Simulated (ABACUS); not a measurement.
# Ce: 7 runs along one coordinate

System: Ce (P6₃/mmc, 2 atoms in the cell).
Method: Kohn-Sham DFT of a periodic cell, PBE, PseudoDojo NC SR 0.4.1 PBE standard, lanthanides 3+ (f in core), spin-polarised (ABACUS 3.10.1).

The 7 runs differ only in the geometry, by an even scaling of the cell at fixed fractional positions. The structure derives from an entry of the Crystallography Open Database.

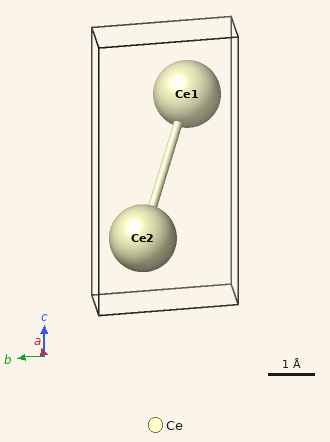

Figure 1. The structure of run 4 (ball-and-stick view of the cell of the calculation, seen at an oblique angle; atoms are numbered from 1 in the order of the input).

### The input of run 4
```
INPUT_PARAMETERS
suffix              Ce
calculation         scf
basis_type          pw
pseudo_dir          ./
symmetry            1
dft_functional      pbe
ecutwfc             49
pseudo_rcut         10
nspin               2
nbands              15
ks_solver           dav
smearing_method     fd
smearing_sigma      0.00367493
scf_thr             1e-08
scf_nmax            100
mixing_type         broyden
mixing_beta         0.4
cal_force           1
cal_stress          1
kpar                4
```

### File STRU of run 4
```
ATOMIC_SPECIES
Ce 140.1160 Ce.upf

LATTICE_CONSTANT
1.8897261246

LATTICE_VECTORS
3.6500000000 0.0000000000 0.0000000000
-1.8250000000 3.1609927238 0.0000000000
0.0000000000 0.0000000000 5.9600000000

ATOMIC_POSITIONS
Direct

Ce
0.0
2
0.6666666667 0.3333333333 0.7500000000 1 1 1 mag 0
0.3333333333 0.6666666667 0.2500000000 1 1 1 mag 0
```

### File KPT of run 4
```
K_POINTS
0
Gamma
8 8 5 0 0 0
```

Command:
```bash
OMP_NUM_THREADS=1 mpirun -np 4 abacus > log
```

Run 3 differs from it as follows:
```diff
-3.6500000000 0.0000000000 0.0000000000
--1.8250000000 3.1609927238 0.0000000000
-0.0000000000 0.0000000000 5.9600000000
+3.6255026176 0.0000000000 0.0000000000
+-1.8127513088 3.1397773683 0.0000000000
+0.0000000000 0.0000000000 5.9199987947
```

### Results, with one run withheld

| run | volume per atom (Å³) | free energy per atom, from the lowest run given (meV) | pressure (GPa) |
| --- | --- | --- | --- |
| 1 | 32.319 | 97.90 | 6.57 |
| 2 | 33.007 | 71.92 | 5.55 |
| 3 | 33.694 | ? | ? |
| 4 | 34.382 | 32.37 | 3.70 |
| 5 | 35.070 | 18.25 | 2.88 |
| 6 | 35.757 | 7.54 | 2.11 |
| 7 | 36.445 | 0.00 | 1.40 |

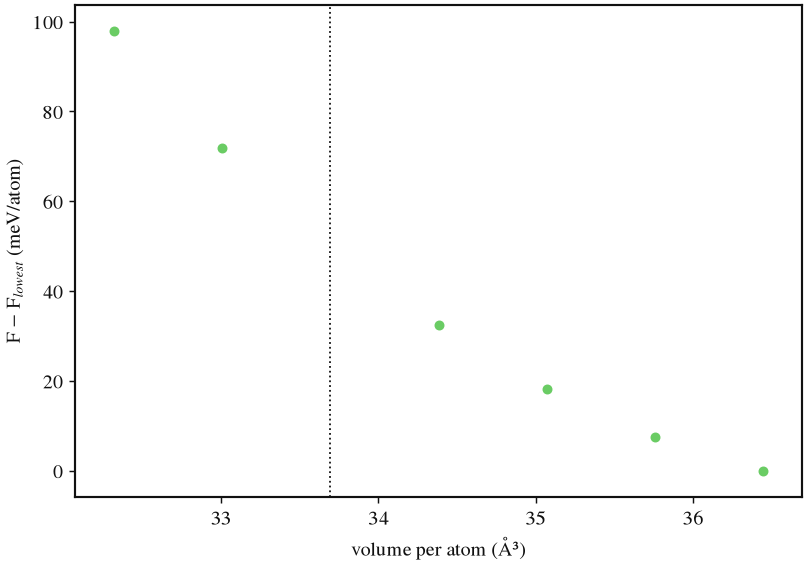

Figure 2. Free energy per atom of the runs given; the dotted line marks run 3.

What should run 3 give?

A cubic polynomial in V^(−2/3) (the Birch–Murnaghan form), fitted to the 6 runs given, misses them by at most 0.01 meV per atom. With x = V^(−2/3) − 0.09446 Å⁻², it reads F = 30.934 + 12398 x + 9.8883e+05 x² − 6.6631e+06 x³ (meV per atom). At run 3 it gives 50.19 meV per atom, and the run itself gives 50.16. The slope of the fit gives a pressure −dF/dV of 4.60 GPa there, and the run prints 4.59 GPa. The fit has no minimum inside this range.

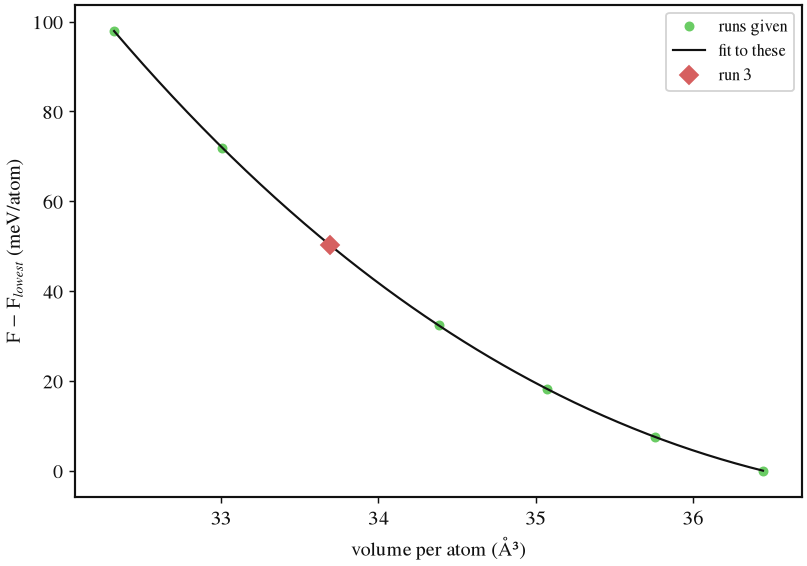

Figure 3. The fit and the withheld run.

### Some lines of the output (run 3)
```
[...]
 E_Fermi        0.8914751356         12.1291414696
 E_Fermi        0.8906975355         12.1185616779
 E_Fermi        0.8899505278         12.1083981168
 E_Fermi        0.8890918567         12.0967152971
 E_Fermi        0.8891405976         12.0973784510
 E_Fermi        0.8892179541         12.0984309396
 E_Fermi        0.8892177256         12.0984278301
 E_Fermi        0.8892104179         12.0983284039
 E_KS(sigma->0) -142.9272437297      -1944.6249141593
 E_Fermi        0.8892079035         12.0982941942
 final etot is -1944.6398726 eV
 EFERMI = 12.098294194 eV
 TOTAL-PRESSURE: 45.930533 KBAR
 !FINAL_ETOT_IS -1944.6398726453353447 eV
```

Notes: Points of doubt noted for this run: f electrons in core.

Timing: 7 timed runs behind this (PBE equation of state; inputs of 2 atoms) took 7.2 to 8.3 s of wall time each (median 7.8 s), on 4 MPI ranks of Intel Xeon Platinum 8488C (Sapphire Rapids). The hosts were shared, so the times are rough.
